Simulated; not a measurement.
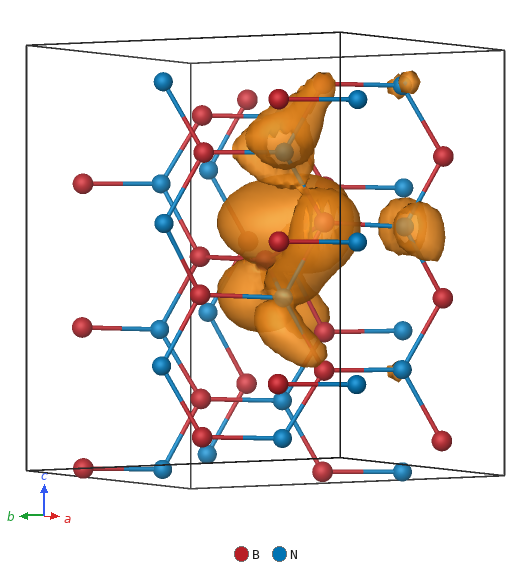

The picture shows: Interstitial B in BN (48-site supercell, relaxed). Density of the Kohn–Sham states between +0.31 and +0.62 eV from the Fermi level (set midway between the highest filled and lowest empty level), scaled to one electron: orange surface at 0.015 1/Å³, in the supercell (defect at the centre) seen at an oblique angle.

Host space group P1; k mesh 2×2×2, Gaussian smearing of 0.05 eV; spin-polarised. The whole host distorts in the relaxation (its database cell isn't a minimum at this level), so more than the defect changes. The B atom has relaxed 0.7 Å away from where it was put; distances are from its end position. The host cell comes from a database of computed structures, not from a measurement. Periodic copies of the defect are only 7.4 Å apart, so its states may overlap. The defect started at one place with small seeded moments; other sites and spin states weren't tried.

Theory: DFT PBE, scalar-relativistic, plane waves, PAW.

Core electrons are frozen (PAW), so the fields are smoothed inside the atomic spheres.

> Is this a localised defect state, and where does it sit?

The state is localised: about 70 % of it stands above the even share that like atoms far from the site hold, and about 50 % lies on the five atoms within 1.8 Å of the site, out of 49. The largest shares are on the B atom at the site (25 %), one N atom 2.5 Å from the site (15 %), one N atom 1.6 Å from the site (10 %) and one N atom 2.7 Å from the site (10 %).
- Shares are sums over atomic cells sized by the Bader volumes.
- Projected on a minimal set of atomic orbitals, a measure other than the cells, its character is B 2p (70 %) and N 2p (25 %).
- The window holds 1 spin-orbital, empty, all of one spin.
- The perfect supercell's gap on this k mesh is 2.8 eV (semilocal functionals narrow gaps, and a coarse mesh can miss the band edges).

Time and hardware: 4 timed runs behind this (inputs of 48 to 49 atoms) needed 5.7 s to 5.9 min of wall time each, on 4 threads of Arm Neoverse V1. Launch command: `dft run input.yaml --threads 4 --pin off --max-ram 10240MiB --backend cpu --events-out ev --progress --plain --runs-dir out`. The machines were shared with other jobs. The program was a development build.
